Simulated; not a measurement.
# Calculations on CrB

## 1. Relaxation

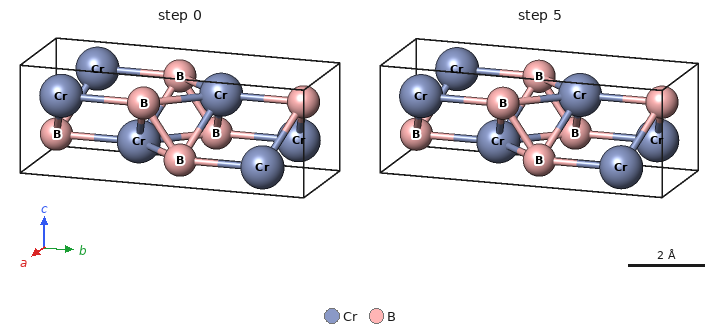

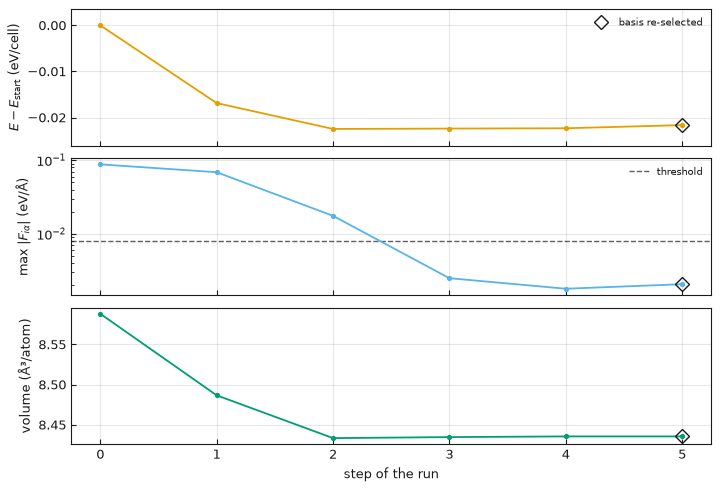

First and last geometry of a relaxation of a crystal of CrB (set up in Cmcm), with the history of the run. A ball-and-stick model of the conventional cell (2 times the calculation's cell), seen slightly off an axis. Lengths and directions refer to the drawn axes.

Case: relaxed at -3 GPa.

The calculation used DFT PBE, scalar-relativistic, plane waves, PAW. Set-up: plane-wave cutoff 420 eV; k-point mesh 16 × 16 × 14; occupations gaussian; smearing width 0.1 eV; target pressure -3 GPa; no spin polarisation; cell and atoms relaxed; force threshold 0.008 eV/Å; at most 50 steps.

> Read the history and describe the run.

It converged. No atom moves by more than 0.005 Å relative to the cell. The drawn cell changes as follows: a 2.952 → 2.936 Å (−0.6 %), b 7.911 → 7.861 Å (−0.6 %), c 2.942 → 2.924 Å (−0.6 %); the volume changes by −1.8 %. Near-neighbour distances that change, for instance: Cr–Cr 2.729 → 2.710 Å, B–Cr 2.222 → 2.207 Å, Cr–Cr 2.662 → 2.648 Å, B–Cr 2.179 → 2.167 Å. The space group stays Cmcm (No. 63). Over 4 accepted moves (5 points after the start) the energy falls by 21.6 meV per cell of the calculation. With the target pressure of -3 GPa, the enthalpy E + pV changes by −10.2 meV per cell of the calculation. The largest force component goes from 0.088 to 0.0021 eV/Å. The pressure goes from −8.15 to −3.02 GPa. The SCF was repeated once at an unchanged geometry on a basis and grid sized afresh for the cell, which shifted the energy by 0.7 meV per cell of the calculation at most. The run took 44 s on 1 thread of AMD EPYC 9R45 96-Core Processor (Zen 5) (shared host), peak memory 0.71 GiB.

## 2. Relaxation

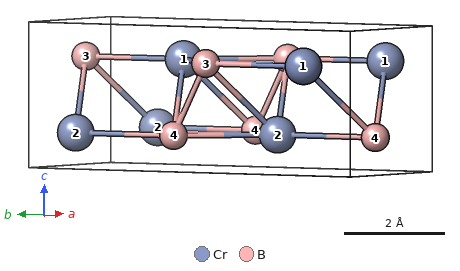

Solid CrB (set up in Cmcm) (coarse preliminary run), before the relaxation. Style: ball-and-stick. Shown: the conventional cell (2 times the calculation's cell), from a free direction. Lengths and directions refer to the drawn axes.

The calculation used DFT PBE, scalar-relativistic, plane waves, PAW.

The input:
```yaml
crystal:
  lattice:
    - [1.48, -3.905, 0.0]
    - [1.48, 3.905, 0.0]
    - [0.0, 0.0, 2.94]
  atoms:
    - { symbol: Cr, position: [0.854, 0.146, 0.75] }
    - { symbol: Cr, position: [0.146, 0.854, 0.25] }
    - { symbol: B, position: [0.55, 0.45, 0.75] }
    - { symbol: B, position: [0.45, 0.55, 0.25] }
basis:
  ecutwfc: 420
kpoints:
  mp_grid: { grid: [8, 8, 6] }
hamiltonian:
  xc: pbe
scf:
  occupations: { method: gaussian, width: 0.1 }
output:
  forces: true
  stress: true
  eigenvalues: true
relax:
  adjacent_minimum: "off"
  f_tol: 0.05
  max_steps: 80
  cell: { stress_tol: 0.5 }
```

Command:
```bash
dft run input.yaml --threads 1 --pin off --max-ram 2560MiB --backend cpu --events-out ev --progress --plain --runs-dir out
```

### Predict the outcome.

The largest moves relative to the cell, 0.11 Å, are those of B3 and B4. B4 goes along +b. Largest moves by element: B 0.11 Å, Cr 0.01 Å. The volume changes by −1.7 %, with a 2.960 → 2.924 Å (−1.2 %), b 7.810 → 7.838 Å (+0.4 %), c 2.940 → 2.914 Å (−0.9 %). Among the contacts that change: B3–B4 1.665 → 1.774 Å, Cr1–B3 2.374 → 2.274 Å, Cr1–B3 (another image) 2.129 → 2.201 Å, Cr1–B4 2.217 → 2.159 Å. The space group stays Cmcm (No. 63). Over 5 accepted moves (6 points after the start) the energy falls by 64.3 meV per atom. The largest force component goes from 2.2 to 0.0015 eV/Å. Pressure: −0.40 GPa at the start and −0.04 GPa at the end. At 1 point the geometry stayed and the basis and grid were re-selected for the new cell (energy shift of 0.2 meV per atom at most each time). Cost: 9.6 s on 1 thread of AMD EPYC 9R45 96-Core Processor (Zen 5), on a shared host, peak memory 0.4 GiB.

History of the run:

```tsv
step	E − E(0), meV/atom	largest force component, eV/Å	pressure, GPa	volume, Å³/atom	note
0	0.00	2.1803	-0.40	8.496	
1	-35.75	1.4888	0.97	8.392	
2	-61.87	0.4430	-1.99	8.395	
3	-63.98	0.1122	-1.60	8.392	
4	-64.47	0.0192	0.76	8.329	
5	-64.51	0.0014	-0.01	8.350	
6	-64.34	0.0015	-0.04	8.350	same geometry, new basis
```

After the run, drawn alike:

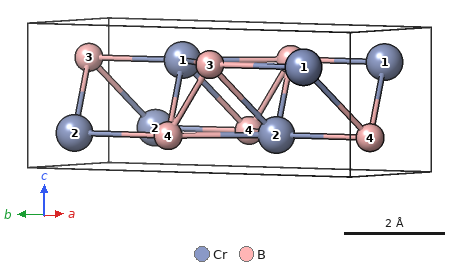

## 3. A change

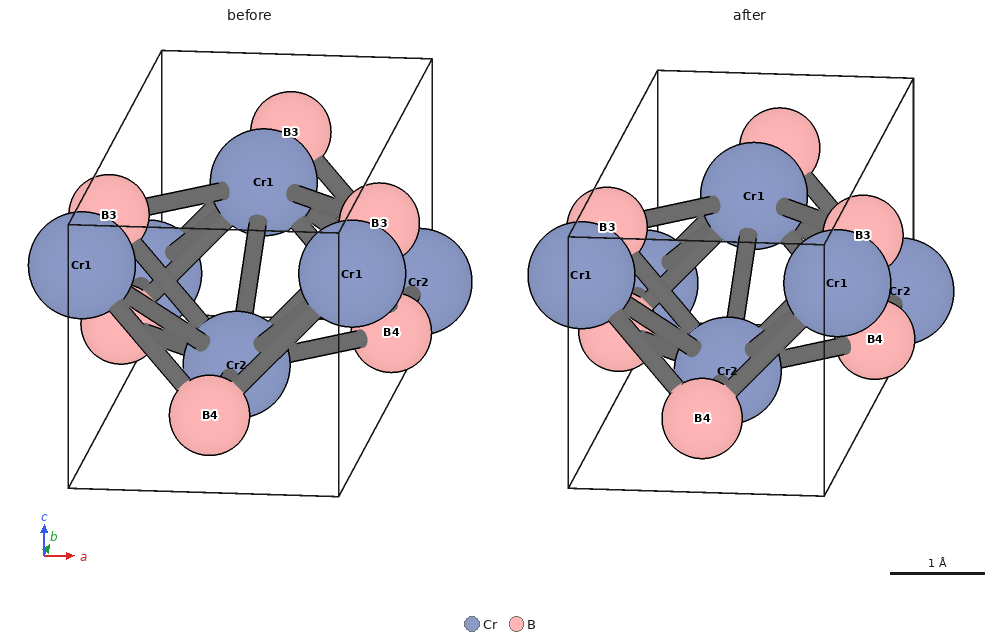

Left: solid CrB (set up in Cmcm). Right: the same structure after one change, at the same scale. The picture is a ball-and-stick view of the conventional cell (2 times the calculation's cell), seen from a free direction. Lengths and directions refer to the drawn axes.

All numbers below come from DFT PBE, scalar-relativistic, plane waves, PAW. Set-up: plane-wave cutoff 420 eV; occupations gaussian; smearing width 0.1 eV; no spin polarisation. The k-mesh is chosen for each cell (16×16×14, 16×16×16).

The crystal is put under a hydrostatic pressure of 60 GPa. Cell and atoms are relaxed at that pressure.

What does the change do?

It costs 189 meV per atom. (The two runs use different k-meshes.) The pressure goes from 0.0 to 60.0 GPa. The drawn cell changes as follows: a 2.925 → 2.768 Å (−5.4 %), b 7.837 → 7.491 Å (−4.4 %), c 2.914 → 2.779 Å (−4.6 %); the volume changes by −13.7 %. The largest moves relative to the cell, 0.014 Å, are those of Cr1 and Cr2. Cr1 goes along +b. Largest moves by element: Cr 0.014 Å, B 0.007 Å. Among the bonded contacts that change: Cr–Cr 2.637 → 2.494 Å, B–Cr 2.274 → 2.152 Å, B–Cr 2.159 → 2.054 Å, Cr–Cr 2.703 → 2.606 Å. The space group stays Cmcm (No. 63).
